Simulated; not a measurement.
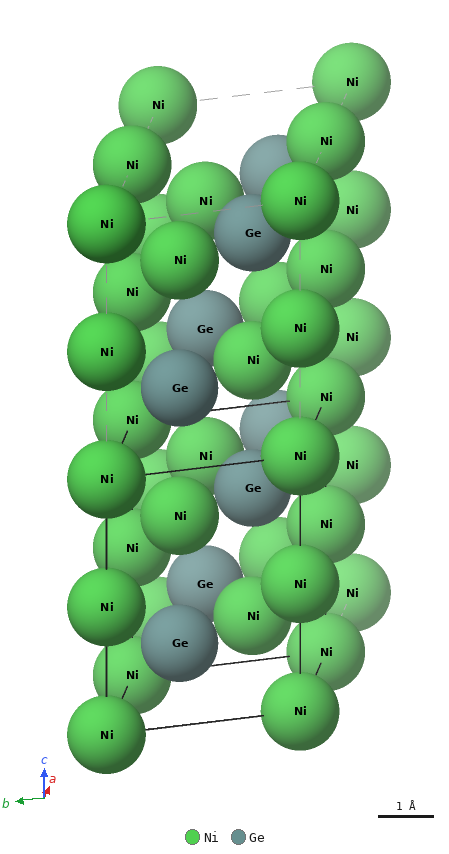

Crystal structure, spheres-only style, seen from a general direction. A 2×1×2 array of cells is drawn; the simulation cell has the solid edges.

The run was set up as follows:
```yaml
crystal:
  lattice:
    - [3.8587963075, 0.0, 0.0]
    - [-1.9293981538, 3.3418156304, 0.0]
    - [0.0, 0.0, 4.8862543034]
  atoms:
    - { symbol: Ni, position: [0.6666666667, 0.3333333333, 0.25] }
    - { symbol: Ni, position: [0.3333333333, 0.6666666667, 0.75] }
    - { symbol: Ni, position: [0.0, 0.0, 0.0] }
    - { symbol: Ni, position: [0.0, 0.0, 0.5] }
    - { symbol: Ge, position: [0.6666666667, 0.3333333333, 0.75] }
    - { symbol: Ge, position: [0.3333333333, 0.6666666667, 0.25] }
basis:
  ecutwfc: 500
kpoints:
  mp_grid: { grid: [12, 12, 8] }
hamiltonian:
  xc: r2scan
scf:
  occupations: { method: gaussian, width: 0.1 }
output:
  forces: true
  stress: true
  eigenvalues: true
```
Run as:
```sh
dft run input.yaml --threads 1 --pin off --max-ram 2560MiB --backend cpu --events-out ev --progress --plain --runs-dir out
```

All computed values are from DFT r2SCAN, scalar-relativistic, plane waves, PAW. Settings: an energy cutoff of 500 eV, k-grid 12×12×8, Gaussian smearing of 0.1 eV, no spin polarisation (a spin-restricted run, not always the ground state).

What does the calculation say: metal or gapped?

Answer. No gap: in this calculation bands cross the Fermi level.

State the hydrostatic pressure.

Answer. The computed pressure is 22.6 GPa (compressed: it would expand). The stress isn't hydrostatic: its largest component is 23.9 GPa in size.

The structure was taken from a structure listed in the Materials Project. Later steps of the study changed the cell or its atoms. The program was used for an electronic-structure calculation on it.

At this level of theory the cell isn't at rest (compressed, at 23 GPa), so its distances can differ from those at equilibrium, the more so the softer the solid.

Cost: the r2SCAN single point behind this (6 atoms in its input) took 88 s of wall time on one thread of AMD EPYC 7R43 (Zen 3), with a peak memory of 0.73 GiB. The host was shared with other jobs. The program was a development build.
